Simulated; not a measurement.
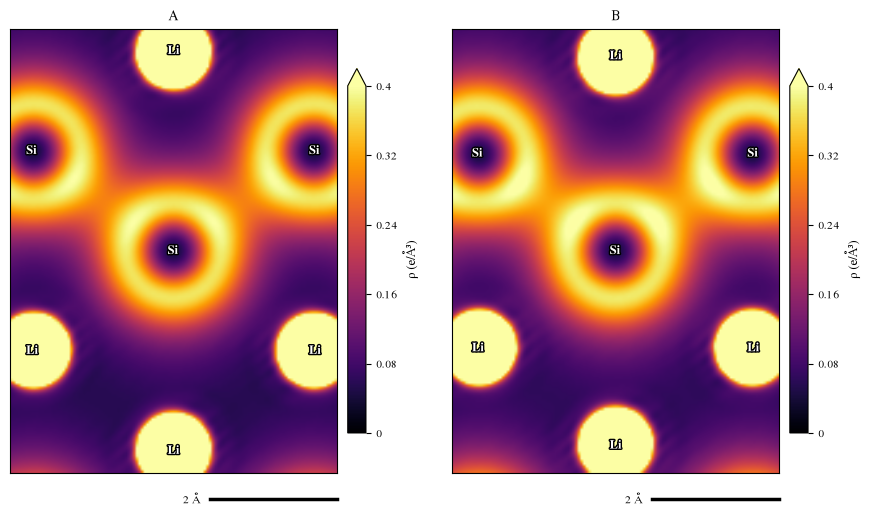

LiSi. The valence pseudo-density of two cells that differ in size, on the (011̄) plane of each (indices in the axes of the calculation cell), at one length scale and on one colour scale: A has 15.7 Å³ an atom and B 14.4.

Theory: Kohn-Sham DFT of a periodic cell, PBE, built-in PAW.

Core electrons are frozen (PAW), and the valence fields are smoothed inside the atomic spheres.

The larger cell:

```xyz
4
Lattice="0.0000 3.1515 3.1515 3.1515 0.0000 3.1515 3.1515 3.1515 0.0000" Properties=species:S:1:pos:R:3 pbc="T T T"
Si    3.1515    3.1515    3.1515
Si    4.7273    4.7273    4.7273
Li    1.5758    1.5758    1.5758
Li    0.0000    0.0000    0.0000
```

The smaller cell: a = 4.340 Å, b = 4.340 Å, c = 4.340 Å, α = 60.00°, β = 60.00°, γ = 60.00°.

What changes from the larger cell to the smaller?

From the larger cell to the smaller, Li–Si goes from 2.73 to 2.66 Å, and the density at its midpoint from 0.16 to 0.18 e/Å³; the pressure goes from −1.6 to 1.7 GPa.

Cost: of two timed runs behind this (PBE single point; inputs of 4 atoms), the shorter took 0.75 s of wall time and the longer 1.1 s, on 2 threads of Arm Neoverse V1. The hosts were shared with other jobs. The program was a development build.
